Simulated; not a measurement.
**Single-point calculation of Rh**

Rh (Cmcm, 2 atoms in the cell), computed with DFT PBEsol, scalar-relativistic, plane waves, PAW, no spin polarisation.

The structure derives from a Materials Project entry. It belongs to a series of runs on one base structure; here: strain +0.0875 x Voigt [1, 0, 0, 0, 0, 0], atoms carried along. Figures and captions count atoms from 1; the log counts them from 0 in places.

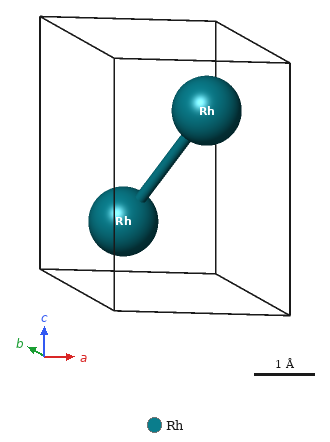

Fig. 1: The structure as given in the input (ball-and-stick view of the cell of the calculation, seen slightly off an axis). An atom can appear more than once, as a periodic image. Near neighbours in the periodic cell (some may lie outside the picture): Rh has 12 Rh at 2.72 to 2.97 Å.

**Input file**
```yaml
crystal:
  lattice:
    - [2.9699397084, 0.0, 0.0]
    - [-1.4849698542, 2.3650972278, 0.0]
    - [0.0, 0.0, 4.428489]
  atoms:
    - { symbol: Rh, position: [0.6666666667, 0.3333333333, 0.75] }
    - { symbol: Rh, position: [0.3333333333, 0.6666666667, 0.25] }
basis:
  ecutwfc: 420
kpoints:
  mp_grid: { grid: [18, 18, 12] }
hamiltonian:
  xc: pbesol
scf:
  occupations: { method: gaussian, width: 0.15 }
output:
  forces: true
  stress: true
  eigenvalues: true
  write_density: true
  write_potential: true
  elf: true
  volumetric_format: npy
```

Machine: 1 thread of Intel Xeon @ 2.50GHz (Skylake/Cascade Lake), 192 GiB of memory available, shared host.

Launch command:
```bash
dft run input.yaml --threads 1 --pin off --max-ram 2560MiB --backend cpu --events-out ev --progress --plain --runs-dir out
```

**Log**
```
Engine: dft, x86_64-unknown-linux-gnu
Pseudopotentials: kind: paw
Pseudopotential: Rh, paw, valence charge 17, recommended cutoff 420 eV (normal), Rh.paw
Functional definition: PBEsol
  exchange = pbesol_x
  correlation = pbesol_c
Crystal: 2 atoms, lattice volume = 31.107 Å³
Basis set: ecut = 420 eV, 605 PW (Γ), exchange–correlation on 40×40×60 points (8 copies of the dense FFT grid, shifted against one another)
Bands: 21, of which v1, the nominal top of the filled ones, is band 17 counted from 1 (16 counted from 0)
Symmetry: 8 space group operations
Space group: Cmcm (ITA 63), of the structure as read, at distance tolerance 3.1e-5 Å
k-points: 637 of 3888
Non-local potential: Rh, projectors of the file, l = 0: 3, l = 1: 2, l = 2: 2, l = 3: 1
PAW form: soft (Blöchl's): semilocal exchange-correlation on the pseudo side does not see the compensation charge
PAW frozen core: Rh, regenerated for the run's functional, and the local potential with it (the file was generated under x = pbe(κ = 0.804, μ = 0.2195149727645171), c = pbe(β = 0.06672455060314922))
PAW one-centre angular grid: Rh, 590 points (default); XC on 64 Gauss nodes
Initial density: superposition of atomic densities (neutral atoms: chi_scale 0, normalization atom), corrected by the library's trained network
Initial wavefunctions: pseudopotential atomic-orbital guess
Functional: x = pbesol(κ = 0.804, μ = 0.12345679012345678), c = pbesol(β = 0.046)
SCF iter   1: F=—  HF=-12676.977710 eV  |F-HF|=—  |Δ(HF+E_count)|=         —  Δρ=1.28e-2  dr2=3.86e-2  ethr=1.77e-3  ⟨swp⟩=4.6  Hψ=49945  notcnv=0
preconditioner: auto → none  [metal: Δε(μ)=0.001 eV  Ē_g=6.603 eV  σ=0.150 eV  W_gap=0.00  n_scr=8 (ndim 8)  ℏωp=28.2 eV  f_vac=0.000  D(μ)=4.18/eV (n_scr^D=54)  sad-step TF]
SCF iter   2: F=—  HF=-12676.971683 eV  |F-HF|=—  |Δ(HF+E_count)|=   6.03e-3  Δρ=6.65e-3  dr2=1.07e-2  ethr=1.13e-4  ⟨swp⟩=1.0  Hψ=18473  notcnv=0
SCF iter   3: F=—  HF=-12676.968311 eV  |F-HF|=—  |Δ(HF+E_count)|=   3.37e-3  Δρ=4.66e-4  dr2=2.55e-5  ethr=3.14e-5  ⟨swp⟩=2.0  Hψ=18754  notcnv=0
SCF iter   4: F=—  HF=-12676.968349 eV  |F-HF|=—  |Δ(HF+E_count)|=   3.77e-5  Δρ=1.88e-4  dr2=3.48e-6  ethr=7.50e-8  ⟨swp⟩=2.5  Hψ=23495  notcnv=0
iter 5 did not close the SCF: its close was put off for the readings that it lacked (scf_convergence_deferred on its scf_iter line)
SCF iter   5: F=-12676.968348 eV  HF=-12676.968348 eV  |F-HF|=2.58e-9  |Δ(HF+E_count)|=   9.64e-7  Δρ=3.14e-5  dr2=6.55e-8  ethr=1.02e-8  ⟨swp⟩=2.0  Hψ=23126  notcnv=0
SCF iter   6: F=-12676.968348 eV  HF=-12676.968348 eV  |F-HF|=4.31e-10  |Δ(HF+E_count)|=   9.49e-9  Δρ=3.90e-6  dr2=1.64e-9  ethr=1.93e-10  ⟨swp⟩=5.0  Hψ=80173  notcnv=0
SCF 1 converged in 6 iterations: F = -12676.968348 eV  dr2 = 1.64e-9
  greatest PAW one-centre occupation: 1.000 electrons in one spin orbital (limit 2), on the Rh atom at site 1 (counted from 0), in its partial waves of l = 0
SCF converged after 6 iterations
Free energy (F): -12676.968348 eV
Harris-Foulkes:  -12676.968348 eV  (|F-HF|=4.31e-10)
Internal energy: -12676.920653 eV  (E = F + TS)
E sigma→0 (E₀):  -12676.944501 eV
Entropy (-TS):   -0.047694 eV (-23.847 meV/atom)
Fermi energy:    18.993314 eV
--- Per-component energies (eV) ---
  E_band       = -273.296178
  E_kinetic    = 1139.151833
  E_local      = -3435.678089  (includes V_loc(G=0)·N_el)
  E_nonlocal   = 713.627253
  E_hartree    = 1202.185148
  E_xc         = -437.783338
  E_vxc        = -551.326289  (∫ρ·V_xc dr)
  E_paw        = -7047.706310  (= ΣΔE_a)
  E_vpaw       = -543.444441  (= ΣTr[D̂ρ^β])
  E_aug_tail   = 0.001676  (compensation charges beyond the density's cutoff)
  E_ewald      = -4811.271226
  E_core_change = 0.552399  (= ΣΔE_core)
  E_smearing   = -0.047694  (= −TS)
  E_closure    = 0.000000  (closes the sum)
  Σ components = -12676.968348   (vs F -12676.968348, Δ=0.00e0)
--- Forces (eV/Å), atoms counted from 1 ---
  atom   1  Rh     0.00000000     0.12405833     0.00000000
  atom   2  Rh     0.00000000    -0.12405833     0.00000000
  max |Σ_I F_I| component: 1.39e-17 eV/Å
--- Stress (GPa, compression-positive) ---
      -32.978928       0.000000       0.000000
        0.000000     -22.279879       0.000000
        0.000000       0.000000     -25.301315
  P = ⅓ Tr σ = -26.8534 GPa (-268.534 kbar)
--- Band table (eV; the first three rows and the last of 637) ---
  k-point 0: bands = ["-59.5422", "-59.4611", "-27.7231", "-27.2412", "-27.2245", "-27.1812", "-27.1491", "-27.1385", "11.7470", "13.7239", "15.9306", "16.4921", "16.6497", "17.0589", "17.1112", "17.2607", "17.4783", "19.0033", "19.2034", "20.1608", "26.9677"]
  k-point 1: bands = ["-59.5408", "-59.4625", "-27.7141", "-27.2402", "-27.2230", "-27.1900", "-27.1506", "-27.1400", "11.8150", "13.7420", "15.9004", "16.4568", "16.6206", "16.9411", "17.1872", "17.4212", "17.4377", "19.0052", "19.2100", "19.8713", "27.3499"]
  k-point 2: bands = ["-59.5368", "-59.4665", "-27.6879", "-27.2403", "-27.2187", "-27.2132", "-27.1551", "-27.1443", "12.0151", "13.7907", "15.8357", "16.3604", "16.5389", "16.8052", "17.3294", "17.3861", "17.6807", "19.0007", "19.1636", "19.2172", "28.3377"]
  k-point 636: bands = ["-59.4692", "-59.4692", "-27.5516", "-27.5516", "-27.3628", "-27.3628", "-27.2364", "-27.2364", "14.6072", "14.6072", "15.6556", "15.6556", "16.3322", "16.3322", "17.4453", "17.4453", "19.2016", "19.2016", "22.2817", "22.2817", "29.3470"]
```

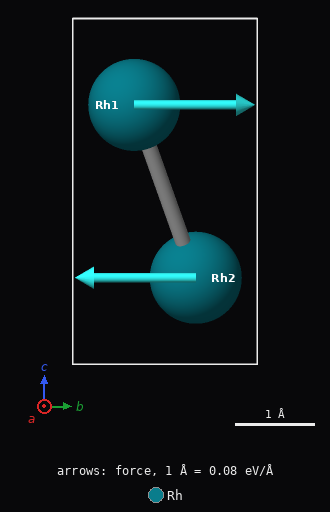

Fig. 2: Forces on the atoms as teal arrows (ball-and-stick view of the cell of the calculation, along the a axis; atoms are numbered from 1 in the order of the input). The largest act on Rh1, Rh2 (0.12 eV/Å). The geometry is not a stationary point of this energy.

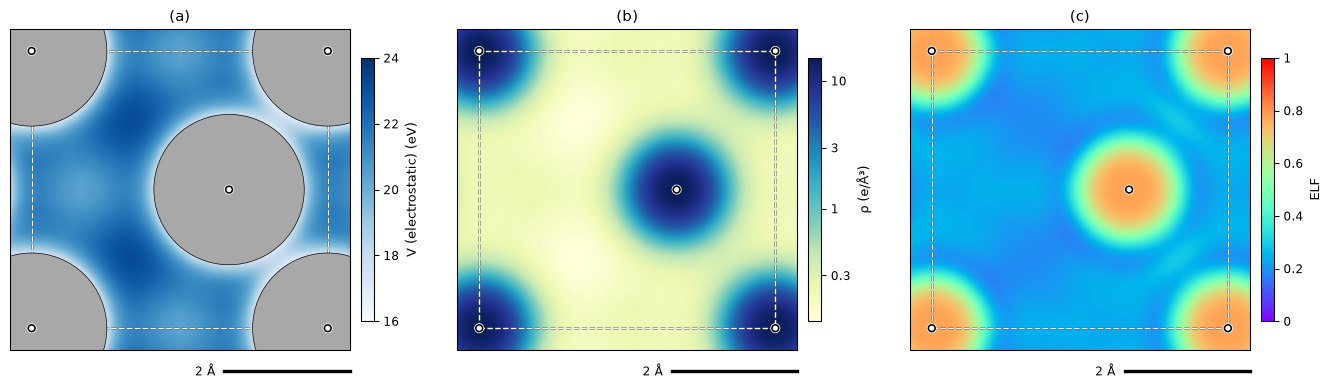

Fig. 3: (a) electrostatic potential (local pseudopotential plus Hartree) felt by an electron; (b) valence charge density (pseudo); (c) electron localisation function on the (100) plane of the conventional cell. Circles mark the nuclei in the plane (Rh). Grey discs, where drawn, cover atomic cores. The section cuts through Rh sites. Rh–Rh (2.72 Å): ρ at the midpoint is about 0.36 e/Å³; the ELF is about 0.30 at the midpoint (no shared electron pair). Away from the nuclei the density in this plane falls to 0.13 e/Å³ at its lowest. The strong features right at Rh lie inside the PAW spheres (semicore, d or f shells) and say nothing about bonding. Outside the cores the potential energy rises away from the atoms and is highest about 1.9 Å from the nearest atoms; outside the discs it spans about 6 eV, and its zero is arbitrary. The plotted fields are those of the smooth pseudo-waves, so they aren't physical inside the PAW spheres.

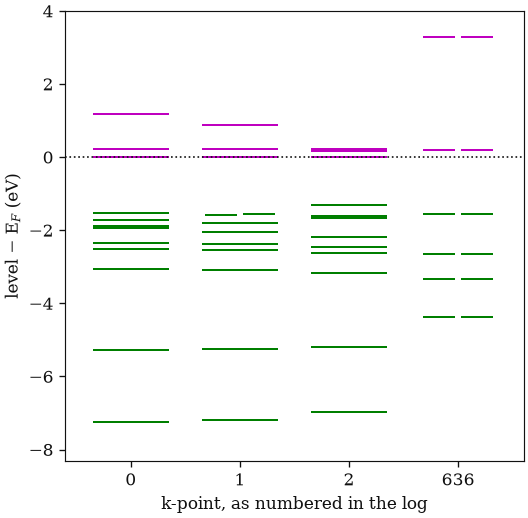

Fig. 4: Kohn–Sham levels near the Fermi level (dotted) at the few k-points that the log prints; levels within 0.02 eV of each other stand side by side. The system is metallic on the full mesh.

**Summary**

- outcome: converged
- space group (tolerance 0.01 Å): Cmcm (63)
- electrons treated: 34
- free energy: −12676.9683 eV
- Fermi energy: 18.993 eV
- gap on the k-point mesh: none (metallic)
- pressure: −26.85 GPa
- largest force (length of the vector): 0.124 eV/Å
- wall time: 27 s
- peak memory: 0.61 GiB

**Notes**

The cell is under a tension of 27 GPa at this level, so it is not at its volume of zero pressure.
